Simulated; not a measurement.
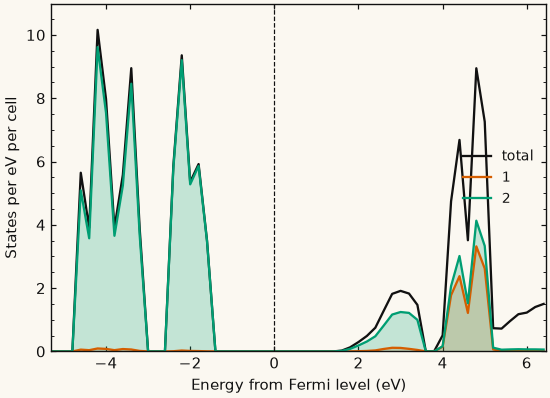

Density of states. Energies are counted from the Fermi level. The partial curves are projected on atomic shells.

Structure: NaClO₄, space group F-43m (No. 216), 6 atoms in the cell; a = 5.13 Å, b = 5.13 Å, c = 5.13 Å, α = 60.00°, β = 60.00°, γ = 60.00°.

Method: DFT, r2SCAN, all-electron LAPW, scalar-relativistic, no spin polarisation, 5×5×5 k mesh, Fermi-Dirac smearing of 0.02 eV.

Q: The numbered curves are projections. Which is which? The candidates: Cl 3p, O 2p.

A: 1 is Cl 3p; 2 is O 2p.

Q: Metal or insulator, going by the density of states?

A: There is a gap; over the k points computed it is 2.97 eV.

The atoms aren't at rest in this cell (largest force 4.8 eV/Å), so the relaxed material can differ. The cell is at −13 GPa in this functional.

Cost: the run behind this (6 atoms in its input) took 66 s (wall time) on 2 threads of AMD EPYC 7R43 (Zen 3), with a peak memory of 0.64 GiB. The host was shared with other jobs. The program was a development build.
